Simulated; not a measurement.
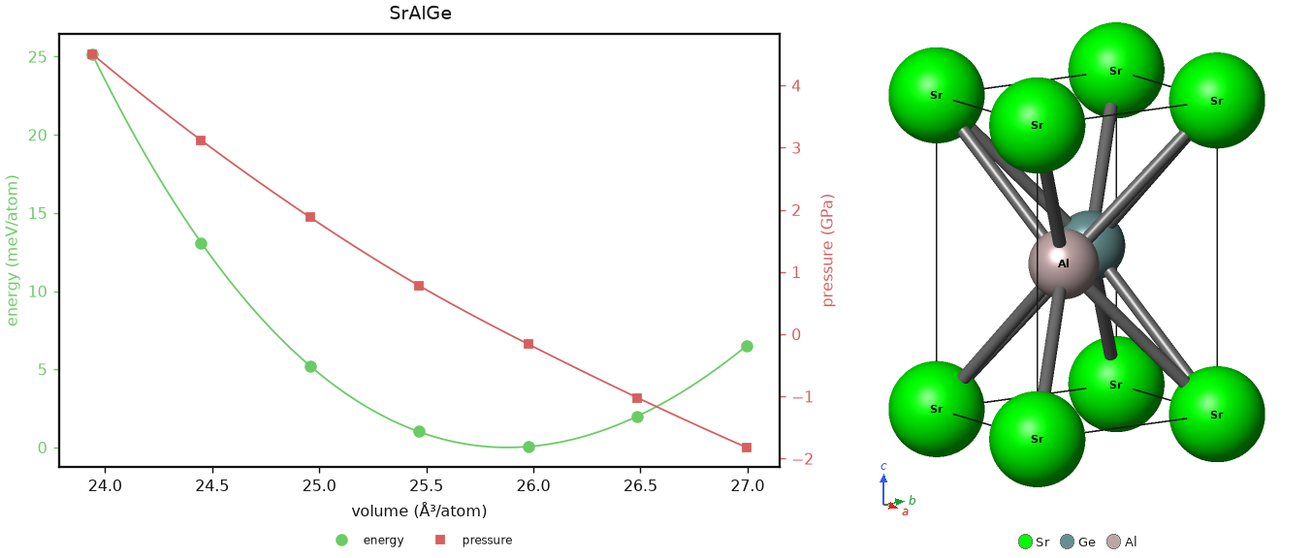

The figure shows the energy and pressure against volume for SrAlGe, space group P-6m2 (No. 187). The conventional cell is drawn beside the plot.

Cell as given: a = 4.297 Å, b = 4.297 Å, c = 4.779 Å, α = 90.00°, β = 90.00°, γ = 120.00°; 3 atoms.

Computed with an electronic-structure code: plane-wave DFT, no spin polarisation; energies at scaled volumes of the given cell, shape and fractions fixed, counted from the fit's minimum, third-order Birch-Murnaghan fit. Level: PBE.

- k mesh: 7×7×6
- occupations: Fermi–Dirac
- smearing width: 0.05 eV
- potentials: built-in PAW
- wave cutoff: 420 eV
- density cutoff: 1680 eV

How stiff is the solid, and where is its volume at rest?

Answer. A third-order Birch–Murnaghan fit gives V0 = 25.88 Å³/atom, B0 = 47.2 GPa and B′ = 5.2.

Read off the course of the pressure.

Answer. It falls from 4.51 GPa at volume 23.94 Å³/atom to −1.82 GPa at 27.00 Å³/atom, and changes sign near 25.89 Å³/atom.

Note: shape and atomic fractions are frozen while scaling, which makes layered, chain and framework solids too stiff.

The computed values:

| volume (Å³/atom) | energy (meV/atom) | pressure (GPa) |
| --- | --- | --- |
| 23.94 | 25.18 | 4.51 |
| 24.45 | 13.09 | 3.12 |
| 24.96 | 5.20 | 1.88 |
| 25.47 | 1.02 | 0.78 |
| 25.98 | 0.07 | −0.16 |
| 26.49 | 1.97 | −1.02 |
| 27.00 | 6.51 | −1.82 |

Time and hardware: the PBE equation of state behind this (3 atoms in its input) took 25 s of wall time on 2 threads of Intel Xeon at 2.7 GHz. The host was shared, and the program was a development build.
